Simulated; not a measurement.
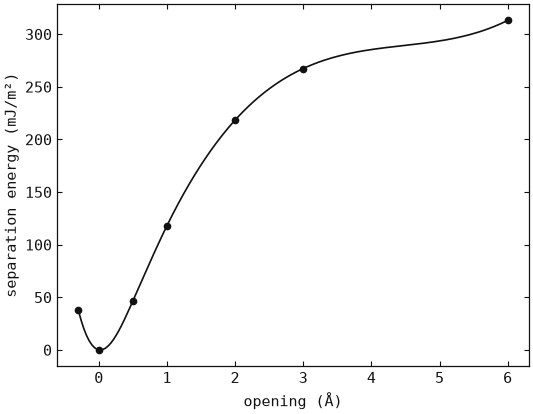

Plotted: separation energy against opening for Mn₂Ga₂S₅, space group P-3m1 (No. 164).

Starting cell:
```yaml
crystal:
  lattice:
    - [-3.61925, 0.00000, 0.00000]
    - [-1.80962, -3.13436, 0.00000]
    - [0.00000, 0.00000, 15.04110]
  atoms:
    - { symbol: Mn, position: [0.33333, 0.33333, 0.40622] }
    - { symbol: Mn, position: [0.66667, 0.66667, 0.59378] }
    - { symbol: Ga, position: [0.33333, 0.33333, 0.82868] }
    - { symbol: Ga, position: [0.66667, 0.66667, 0.17132] }
    - { symbol: S, position: [0.00000, 0.00000, 0.50000] }
    - { symbol: S, position: [0.33333, 0.33333, 0.68086] }
    - { symbol: S, position: [0.66667, 0.66667, 0.31914] }
    - { symbol: S, position: [0.33333, 0.33333, 0.10172] }
    - { symbol: S, position: [0.66667, 0.66667, 0.89828] }
```

How it was computed, with an electronic-structure code: rigid opening of a crystal across a plane by lengthening cell vector c along the normal, one cut a cell, unrelaxed, by plane-wave density functional theory with PAW datasets, free energies less that of the undisturbed cell; scalar-relativistic. Level: PBE with D3(BJ), collinear spin.

```tsv
setting	value
wave cutoff	420 eV
k mesh	12×12×3
occupations	Gaussian
smearing width	0.15 eV
k shift	(0, 0, 0) (mesh steps)
start	relaxed
height of the cut	0 (fraction of cell vector c)
```

From this curve and the settings, what does the calculation give for the traction and total moment at the same points?

The traction goes from −2.92 GPa at opening −0.3 Å to 0.06 GPa at 6.0 Å, not monotonically, with a high of 1.41 GPa at 0.5 Å. The total moment stays at about 8.906 μB/cell.

```csv
opening (Å),traction (GPa),total moment (μB/cell)
-0.3,-2.92,8.907
0.0,0.00,8.906
0.5,1.41,8.906
1.0,1.34,8.906
2.0,0.69,8.906
3.0,0.33,8.906
6.0,0.06,8.906
```

Note: state may not be the lowest.

Run times: 7 of the runs behind this (PBE+D3(BJ) single point; inputs of 9 atoms) took 62 s to 1.7 min of wall time each (median 69 s), on 2 threads of Arm Neoverse V1. Launch command: `dft run input.yaml --threads 2 --pin off --max-ram 5120MiB --backend cpu --events-out ev --progress --plain --runs-dir out`. The hosts were shared with other jobs. The program was a development build.
